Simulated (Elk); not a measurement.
## A series of single points on CuAu

System: CuAu (2 atoms in the cell).
Method: Kohn-Sham DFT of a periodic cell, LDA, APW+lo converged, no spin polarisation (Elk 11.2.3 (patched build)).

The 7 runs differ only in the geometry, by an even scaling of the cell at fixed fractional positions. The structure derives from an entry of the Crystallography Open Database.

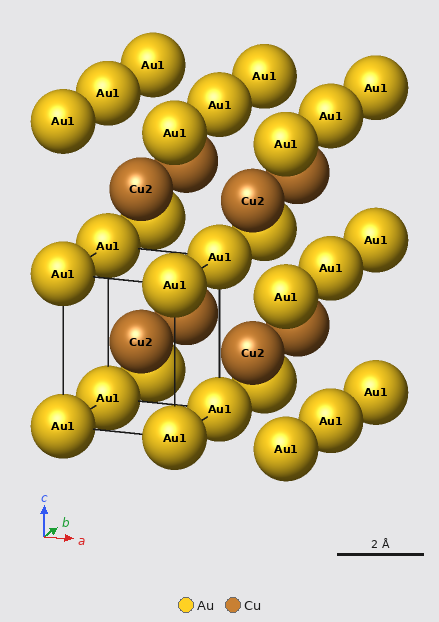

Figure 1. The structure of run 4 (spheres-only view of the cell of the calculation, repeated 2 × 2 × 2, seen slightly off an axis; atoms are numbered from 1 in the order of the input). An atom can appear more than once, as a periodic image.

## Input file (elk.in) of run 4
```
tasks
  0

xctype
  3

rgkmax
  10.0

gmaxvr
  20.0

lmaxapw
  10

lmaxo
  10

nrmtscf
  1.5

nxlo
  2

lorbcnd
  .true.

nempty
  8

epspot
  1e-06

epsengy
  1e-05

maxscl
  120

stype
  3

swidth
  0.001837466

tforce
  .true.

sppath
  './'

avec
  5.31154667527 0.00000000000 0.00000000000
  0.00000000000 5.31154667527 0.00000000000
  0.00000000000 0.00000000000 6.96364076925

atoms
  2
  'Au.in'
  1
  0.0000000000 0.0000000000 0.0000000000   0.000 0.000 0.000
  'Cu.in'
  1
  0.5000000000 0.5000000000 0.5000000000   0.000 0.000 0.000

ngridk
  9 9 7
```

## Species file Au.in of run 4
```
 'Au'                                       : spsymb
 'gold'                                     : spname
  -79.0000                                  : spzn
   359048.0562                              : spmass
  0.225018E-06    2.4900    44.0868    700    : rminsp, rmt, rmaxsp, nrmt
  22                                        : nstsp
   1   0   1   2.00000  T                   : nsp, lsp, ksp, occsp, spcore
   2   0   1   2.00000  T
   2   1   1   2.00000  T
   2   1   2   4.00000  T
   3   0   1   2.00000  T
   3   1   1   2.00000  T
   3   1   2   4.00000  T
   3   2   2   4.00000  T
   3   2   3   6.00000  T
   4   0   1   2.00000  T
   4   1   1   2.00000  T
   4   1   2   4.00000  T
   4   2   2   4.00000  T
   4   2   3   6.00000  T
   4   3   3   6.00000  F
   4   3   4   8.00000  F
   5   0   1   2.00000  T
   5   1   1   2.00000  F
   5   1   2   4.00000  F
   5   2   2   4.00000  F
   5   2   3   6.00000  F
   6   0   1   1.00000  F
   1                                        : apword
    0.1500   0  F                           : apwe0, apwdm, apwve
   0                                        : nlx
   7                                        : nlorb
   0   2                                    : lorbl, lorbord
    0.1500   0  F                           : lorbe0, lorbdm, lorbve
    0.1500   1  F
   1   2                                    : lorbl, lorbord
    0.1500   0  F                           : lorbe0, lorbdm, lorbve
    0.1500   1  F
   2   2                                    : lorbl, lorbord
    0.1500   0  F                           : lorbe0, lorbdm, lorbve
    0.1500   1  F
   3   2                                    : lorbl, lorbord
    0.1500   0  F                           : lorbe0, lorbdm, lorbve
    0.1500   1  F
   3   2                                    : lorbl, lorbord
    0.1500   0  F                           : lorbe0, lorbdm, lorbve
   -2.9275   0  T
   1   2                                    : lorbl, lorbord
    0.1500   0  F                           : lorbe0, lorbdm, lorbve
   -2.0422   0  T
   2   2                                    : lorbl, lorbord
    0.1500   0  F                           : lorbe0, lorbdm, lorbve
   -0.2406   0  T
```

## Species file Cu.in of run 4
```
 'Cu'                                       : spsymb
 'copper'                                   : spname
  -29.0000                                  : spzn
   115837.2717                              : spmass
  0.371391E-06    2.1300    42.9740    500    : rminsp, rmt, rmaxsp, nrmt
  10                                        : nstsp
   1   0   1   2.00000  T                   : nsp, lsp, ksp, occsp, spcore
   2   0   1   2.00000  T
   2   1   1   2.00000  T
   2   1   2   4.00000  T
   3   0   1   2.00000  T
   3   1   1   2.00000  F
   3   1   2   4.00000  F
   3   2   2   4.00000  F
   3   2   3   6.00000  F
   4   0   1   1.00000  F
   1                                        : apword
    0.1500   0  F                           : apwe0, apwdm, apwve
   0                                        : nlx
   5                                        : nlorb
   0   2                                    : lorbl, lorbord
    0.1500   0  F                           : lorbe0, lorbdm, lorbve
    0.1500   1  F
   1   2                                    : lorbl, lorbord
    0.1500   0  F                           : lorbe0, lorbdm, lorbve
    0.1500   1  F
   2   2                                    : lorbl, lorbord
    0.1500   0  F                           : lorbe0, lorbdm, lorbve
    0.1500   1  F
   1   2                                    : lorbl, lorbord
    0.1500   0  F                           : lorbe0, lorbdm, lorbve
   -2.6152   0  T
   2   2                                    : lorbl, lorbord
    0.1500   0  F                           : lorbe0, lorbdm, lorbve
   -0.1918   0  T
```

Command:
```bash
OMP_NUM_THREADS=2 elk
```

Lattice vectors (Å) and fractional positions of run 4:
```
   2.810749    0.000000    0.000000
   0.000000    2.810749    0.000000
   0.000000    0.000000    3.685000
Au  0.000000  0.000000  0.000000
Cu  0.500000  0.500000  0.500000
```

Run 5 has the same physical settings and fractional positions; its lattice vectors (Å) are:
```
   2.829364    0.000000    0.000000
   0.000000    2.829364    0.000000
   0.000000    0.000000    3.709405
```

## Results, with one run withheld

| run | volume per atom (Å³) | free energy per atom, from the lowest run given (meV) |
| --- | --- | --- |
| 1 | 13.683 | 0.00 |
| 2 | 13.974 | 1.28 |
| 3 | 14.265 | 9.37 |
| 4 | 14.556 | 23.40 |
| 5 | 14.847 | ? |
| 6 | 15.139 | 66.16 |
| 7 | 15.430 | 93.65 |

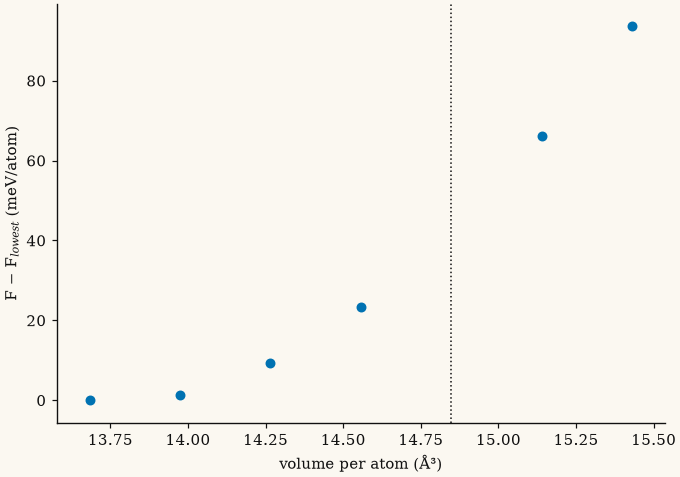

Figure 2. Free energy per atom of the runs given; the dotted line marks run 5.

Fit the runs given and predict run 5.

A cubic polynomial in V^(−2/3) (the Birch–Murnaghan form), fitted to the 6 runs given, misses them by at most 0.03 meV per atom. With x = V^(−2/3) − 0.16828 Å⁻², it reads F = 19.516 − 6847.4 x + 5.7301e+05 x² + 2.7513e+06 x³ (meV per atom). At run 5 it gives 42.51 meV per atom, and the run itself gives 42.53. The fit has its minimum at 13.776 Å³ per atom, where V d²F/dV² gives 194 GPa. Cell shape and fractional positions are held, so this is the stiffness under even scaling; the relaxed bulk modulus wasn't computed.

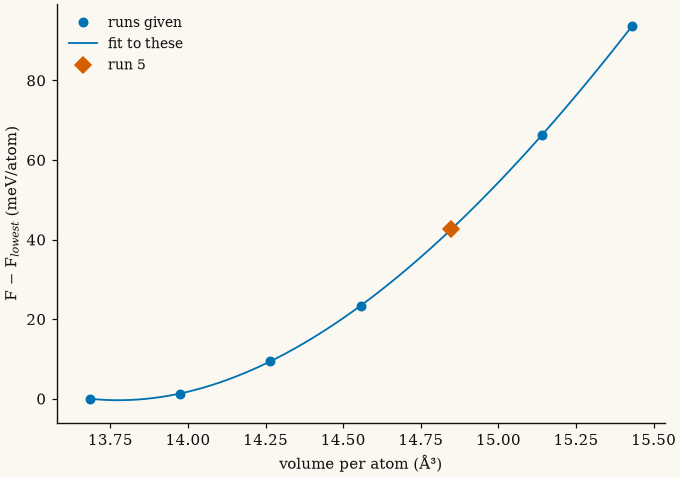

Figure 3. The fit and the withheld run.

## End of the output (run 5)
```
[...]
 core                        :    60.00000000
 valence                     :    48.00000000
 interstitial                :    2.952802054
 muffin-tins (core leakage)
  species : 1 (Au)
   atom 1                    :    77.44356041     (  0.5171217641E-03)
  species : 2 (Cu)
   atom 1                    :    27.60363754     (  0.7426079472E-03)
 total in muffin-tins        :    105.0471979
 total calculated charge     :    107.9987393
 total charge                :    108.0000000
 error                       :   0.1260703970E-02

┌──────────────────────────────┐
│ Self-consistent loop stopped │
└──────────────────────────────┘

Warning : core states of species 1 leak from the muffin-tin :   0.5171217641E-03

Warning : core states of species 2 leak from the muffin-tin :   0.7426079472E-03

Wrote STATE.OUT

Forces :
 species :    1 (Au)
  atom :    1
   Hellmann-Feynman          :     0.00000000    0.00000000    0.00000000
   IBS                       :    -0.00000000    0.00000000    0.00000000
   total force               :     0.00000000    0.00000000    0.00000000
   total magnitude           :     0.00000000
 species :    2 (Cu)
  atom :    1
   Hellmann-Feynman          :     0.00000000   -0.00000000    0.00000000
   IBS                       :    -0.00000000    0.00000000    0.00000000
   total force               :    -0.00000000    0.00000000    0.00000000
   total magnitude           :     0.00000000
```

Warnings of the run: core states of species 1 leak from the muffin-tin; core states of species 2 leak from the muffin-tin. Spin–orbit coupling is left out, which matters for Au.

Timing: 7 timed runs behind this (LDA equation of state; inputs of 2 atoms) needed 85 s to 1.7 min of wall time each (median 92 s), on 2 threads of Arm Neoverse V2. The hosts were shared with other jobs, which can slow a run.
